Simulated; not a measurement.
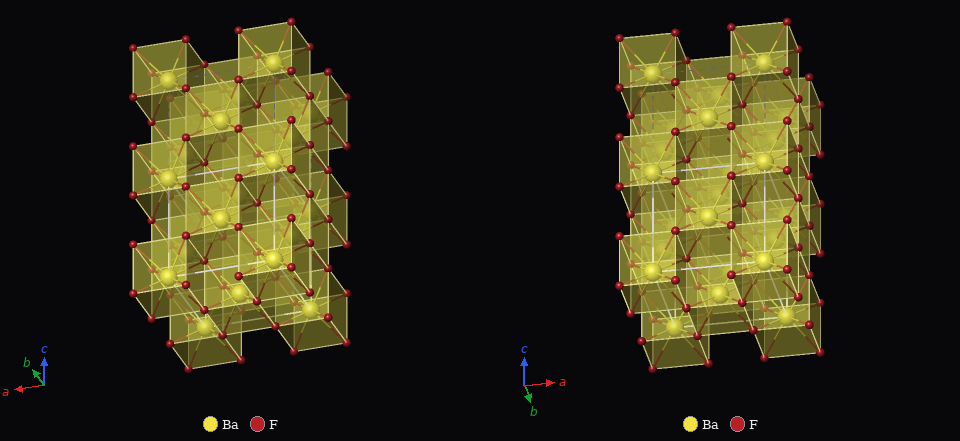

Polyhedra are drawn about Ba (bonds: Ba–F below 3 Å); other atoms are plain spheres. Two views of the same piece.

System BaF₂ (space group Fm-3m, No. 225); source of the atomic positions: the input geometry of an electronic-structure calculation (not necessarily at equilibrium).

Sharing among the drawn polyhedra:

```csv
site,polyhedron,corner-sharing neighbours,edge-sharing,face-sharing,bond (Å)
Ba,BaF8 cube,0,12,0,2.70
```

They form a three-dimensional framework of edge-sharing cubes.

The calculation behind this (3 atoms in its input) took 28 s of wall time on one thread (processor not recorded). The program was a development build.
